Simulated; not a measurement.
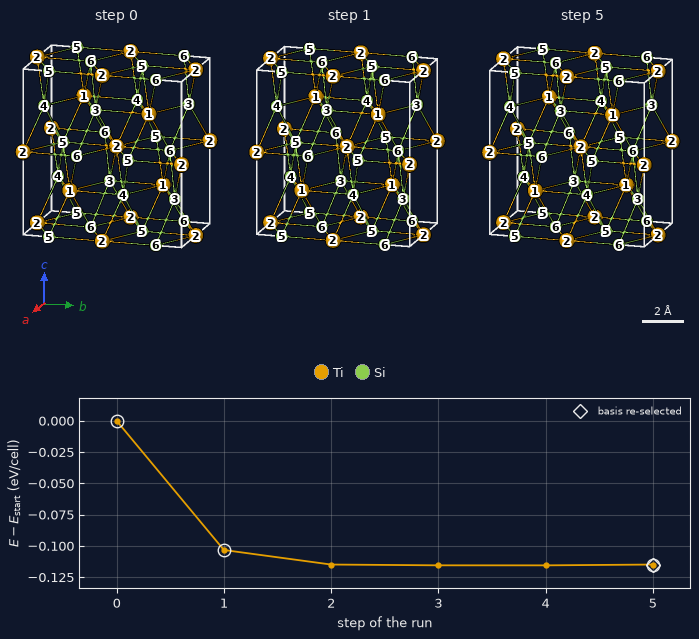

Frames of a relaxation of a crystal of TiSi₂ (set up in Fddd), marked on the history of the run. Style: ball-and-stick. Shown: the conventional cell (4 times the calculation's cell), slightly off an axis. Lengths and directions refer to the drawn axes.

The run lets cell and atoms move.

These are results of an electronic-structure code, Kohn-Sham DFT of a periodic cell, PBEsol with D3(BJ), built-in PAW, not measurements.

Input
```yaml
crystal:
  lattice:
    - [0.0, 4.1175163063, 4.2628978354]
    - [2.3895119538, 0.0, 4.2628978354]
    - [2.3895119538, 4.1175163063, 0.0]
  atoms:
    - { symbol: Ti, position: [0.75, 0.75, 0.75] }
    - { symbol: Ti, position: [0.5, 0.5, 0.5] }
    - { symbol: Si, position: [0.41256561, 0.08743439, 0.41256561] }
    - { symbol: Si, position: [0.08743439, 0.41256561, 0.08743439] }
    - { symbol: Si, position: [0.16256561, 0.83743439, 0.16256561] }
    - { symbol: Si, position: [0.83743439, 0.16256561, 0.83743439] }
hamiltonian:
  xc: pbesol
  pseudopotentials: { kind: paw }
  dispersion: d3bj
kpoints:
  mp_grid: { grid: [7, 7, 7] }
scf:
  occupations: { method: fermi_dirac, width: 0.05 }
output:
  forces: true
  stress: true
  eigenvalues: true
relax:
  f_tol: 0.01
  max_steps: 40
  cell: { stress_tol: 0.05 }
```

Run as
```bash
dft run input.yaml --threads 2 --pin off --max-ram 5632MiB --backend cpu --events-out ev --progress --plain --runs-dir out
```

Describe the path.

Answer. The energy falls by 0.115 eV per cell of the calculation in 4 accepted moves (5 points after the start). The largest force component goes from 0.05 to 0.0055 eV/Å. Pressure: −7.72 GPa at the start and −0.01 GPa at the end. The SCF was repeated once at an unchanged geometry on a basis and grid sized afresh for the cell, which shifted the energy by 0.6 meV per cell of the calculation at most. The largest moves relative to the cell, 0.008 Å, are those of Si3, Si4, Si5 and Si6. Si6 goes along −b. Ti stays in place. The volume changes by −5.2 %, with a 4.779 → 4.696 Å (−1.7 %), b 8.235 → 8.037 Å (−2.4 %), c 8.526 → 8.428 Å (−1.1 %). Some distances before and after: Ti1–Si3 2.779 → 2.704 Å, Ti1–Ti2 3.195 → 3.139 Å, Ti1–Si3 (another image) 2.739 → 2.691 Å, Ti1–Si5 2.547 → 2.510 Å. The space group stays Fddd (No. 70). Energy changes below include the shifts from bases selected anew. From step 0 to 1: volume −6.0 %, energy −0.103 eV per cell of the calculation. From step 1 to 5: volume +0.9 %, energy −11.6 meV per cell of the calculation.

```
step  E − E(0), meV/atom  largest force component, eV/Å  pressure, GPa  volume, Å³/atom                      note
   0                0.00                         0.0499          -7.72           13.981                          
   1              -17.20                         0.0237           1.24           13.139                          
   2              -19.14                         0.0125          -0.08           13.266                          
   3              -19.24                         0.0085          -0.06           13.261                          
   4              -19.24                         0.0055           0.00           13.256                          
   5              -19.14                         0.0055          -0.01           13.256  same geometry, new basis
```
